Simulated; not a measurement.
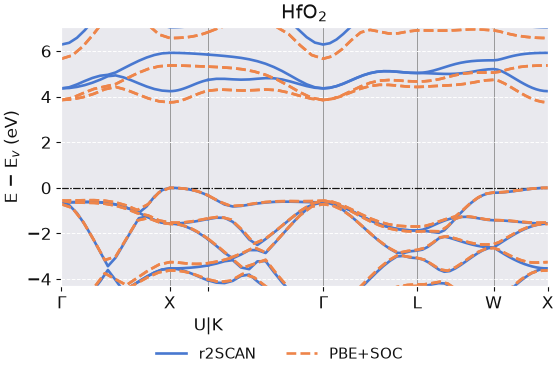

Band structures of HfO₂, space group Fm-3m (No. 225), 3 atoms in the cell, by two methods on the same cell. Each is counted from its own valence-band top.

Q: What changes from one method to the other?

A: r2SCAN gives a gap of 4.24 eV along the path and PBE+SOC gives a gap of 3.75 eV along the path.

Settings. r2SCAN: DFT r2SCAN, scalar-relativistic, plane waves, PAW, no spin polarisation, 8×8×8 k mesh, 500 eV cutoff, Gaussian smearing of 0.02 eV. PBE+SOC: DFT PBE, spin-orbit coupling, plane waves, PAW, 8×8×8 k mesh, 420 eV cutoff.

Cost: of two timed runs behind this, the shorter needed 10 s of wall time and the longer 15 s, on one thread of Intel Xeon 6975P-C (Granite Rapids). Shared hosts; development build.
